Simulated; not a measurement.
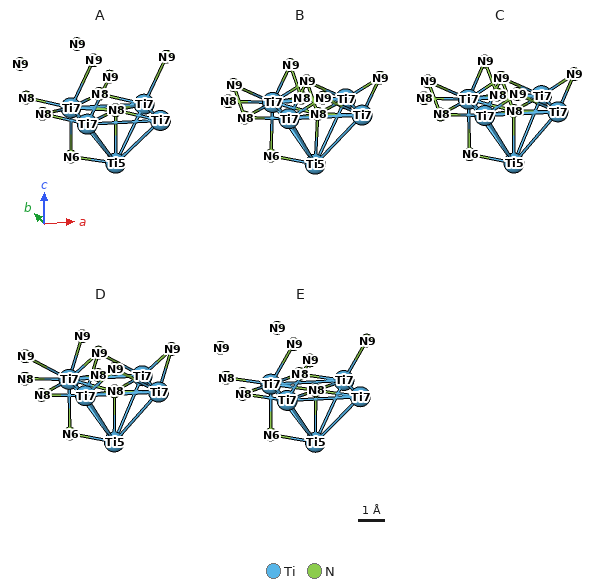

5 geometries from one constrained relaxation of a slab of composition Ti$_{4}$N$_{5}$ (cut from the Fm-3m phase), in shuffled order. A ball-and-stick model of the atoms within 4.2 Å of the atom that moves most (axes of the 3 × 3 repeat of the cell, outlined in the plane, without the vacuum), seen slightly off an axis.

Case: N put at a bridge N-Ti site. The slab is the (1 0 0) face of TiN with N on it. 4 atoms are held fixed.

Theory: DFT PBEsol, scalar-relativistic, plane waves, PAW. Set-up: plane-wave cutoff 420 eV; k-point mesh 10 × 10 × 1; occupations gaussian; smearing width 0.1 eV; no spin polarisation; dipole correction; atoms relaxed in a fixed cell; force threshold 0.03 eV/Å; at most 70 steps.

> Order the frames from highest to lowest energy.

A, E, D, C, B. They are steps 0, 1, 3, 4, 9, at +3.857 eV per cell of the calculation, +2.746 eV per cell of the calculation, +0.767 eV per cell of the calculation, +0.116 eV per cell of the calculation relative to the last. Over 9 geometry steps the energy falls by 3.857 eV per cell of the calculation. Largest force component left free by the constraints: 4.4 eV/Å at the start, 0.0087 eV/Å at the end. The atom that moves furthest is N9 (1.00 Å at 39° to the normal (−c side)). By element the largest moves are N 1.00 Å, Ti 0.24 Å. The cell doesn't change. Near-neighbour distances that change, for instance: N8–N9 2.171 → 1.366 Å, Ti7–N9 3.126 → 2.404 Å, Ti7–N9 (another image) 2.314 → 1.922 Å, Ti5–Ti7 2.897 → 3.156 Å. New near contacts form, among them: N8–N9 (2.17 → 1.37 Å). Among the angles between lasting bonds that change: Ti5–N8–Ti7 85.6° → 99.0°, Ti5–N8–Ti7 85.6° → 95.6°, Ti5–N8–Ti7 85.6° → 92.2°. The run took 3 min on 2 threads of Arm Neoverse V2, on a shared host, peak memory 0.58 GiB.

Limits of the set-up: the cell has an odd number of electrons but was run without spin polarisation; the periodic images lie only 3.0 Å apart, so the values are limited by the cell's size.
